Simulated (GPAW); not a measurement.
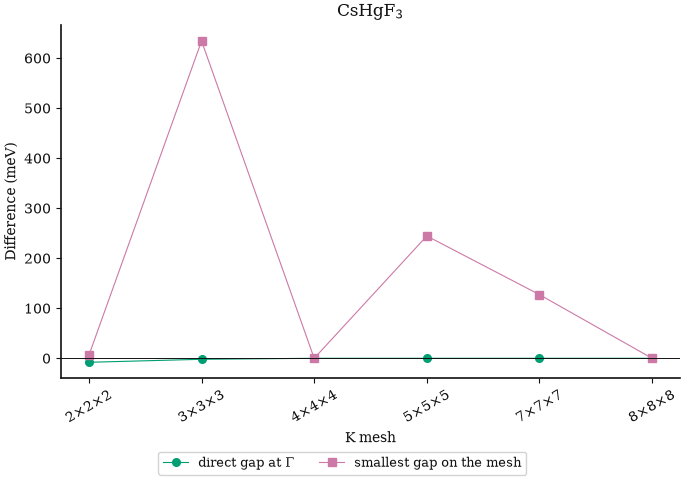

Gaps of cubic perovskite-type CsHgF3, space group Pm-3m, 5 atoms in the cell (cubic a = 4.570 Å) as the k mesh is raised, all else fixed. The plot shows differences from the last run, and for the smallest gap from the finest mesh that holds both band edges. The cell is at 6 GPa in RPBE. Method: RPBE, the program's PAW data sets (release 1.2.1) made for this functional, no spin polarisation, no spin-orbit coupling, 800 eV cutoff, Fermi-Dirac smearing of 0.05 eV (GPAW).

Question: How well are these gaps converged with the k mesh?

Answer: The direct gap at Γ stays within 10 meV of the last run throughout. The smallest gap needs the band edges (M and Γ) on the mesh. The meshes that have them give 0.974 eV (2×2×2), 0.968 eV (4×4×4) and 0.968 eV (8×8×8), the last being the best value; the others give 1.602 eV (3×3×3), 1.212 eV (5×5×5) and 1.095 eV (7×7×7).

```
k mesh  direct gap at Γ (eV)  smallest gap on the mesh (eV)
 2×2×2                 3.083                          0.974
 3×3×3                 3.089                          1.602
 4×4×4                 3.091                          0.968
 5×5×5                 3.091                          1.212
 7×7×7                 3.091                          1.095
 8×8×8                 3.091                          0.968
```

Spin-orbit coupling is left out, which matters for Hg. LDA, GGA and most meta-GGA functionals understate gaps.

Run times: 6 timed runs behind this needed 17 s to 1.9 min of wall time each (median 36 s), on one thread of Arm Neoverse V1. The hosts were shared with other jobs, which can slow a run.
